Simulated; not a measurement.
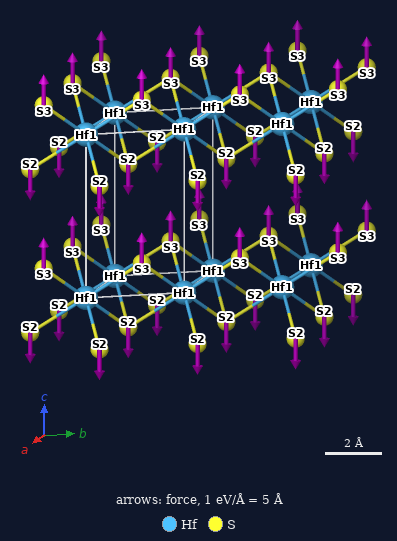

Starting geometry of crystalline HfS₂ (set up in P-3m1) with the computed forces as purple arrows. The picture is a ball-and-stick view of the cell of the calculation, repeated 1 × 2 × 1 with one cell outlined, seen slightly off an axis.

Level of theory: DFT PBE+D3(BJ), scalar-relativistic, plane waves, PAW.

Input file:
```yaml
crystal:
  lattice:
    - [3.63966418, 0.0, 0.0]
    - [-1.81983209, 3.1520416411, 0.0]
    - [0.0, 0.0, 6.05556247]
  atoms:
    - { symbol: Hf, position: [0.0, 0.0, 0.0] }
    - { symbol: S, position: [0.66666667, 0.33333333, 0.76395205] }
    - { symbol: S, position: [0.33333333, 0.66666667, 0.23604795] }
basis:
  ecutwfc: 420
kpoints:
  mp_grid: { grid: [9, 9, 6] }
hamiltonian:
  xc: pbe
  dispersion: d3bj
scf:
  occupations: { method: gaussian, width: 0.02 }
output:
  forces: true
  stress: true
  eigenvalues: true
  write_density: true
  write_potential: true
  elf: true
  volumetric_format: npy
relax:
  adjacent_minimum: "off"
  f_tol: 0.005
  max_steps: 80
  cell: { stress_tol: 0.05 }
```

Command:
```bash
dft run input.yaml --threads 1 --pin off --max-ram 2560MiB --backend cpu --events-out ev --progress --plain --runs-dir out
```

What follows when this structure is relaxed?

Answer. It isn't relaxed: the largest force vector, on S atoms, is 0.23 eV/Å. The atoms end up moving mostly along the starting forces (cosine between the two patterns 1.00). Over 4 accepted moves (7 points after the start) the energy falls by 28.3 meV per cell of the calculation. Largest force component: 0.23 eV/Å at the start, 0.00075 eV/Å at the end. The pressure goes from −0.51 to −0.01 GPa. The line search rejected the trial steps at points 1, 5 of the run, counted from 0. At 1 point the geometry stayed and the basis and grid were re-selected for the new cell (energy shift of 0.6 meV per cell of the calculation at most each time). The largest moves relative to the cell, 0.094 Å, are those of S2 and S3. S2 goes along −c. Hf stays in place. The drawn cell changes as follows: a = b 3.640 → 3.606 Å (−0.9 %), c 6.056 → 5.770 Å (−4.7 %); the volume changes by −6.5 %. The space group stays P-3m1 (No. 164).

A run of the PBE+D3(BJ) cell relaxation behind this (3 atoms in its input) took 49 s on one thread of Arm Neoverse V2. The host was shared with other jobs. The program was a development build.
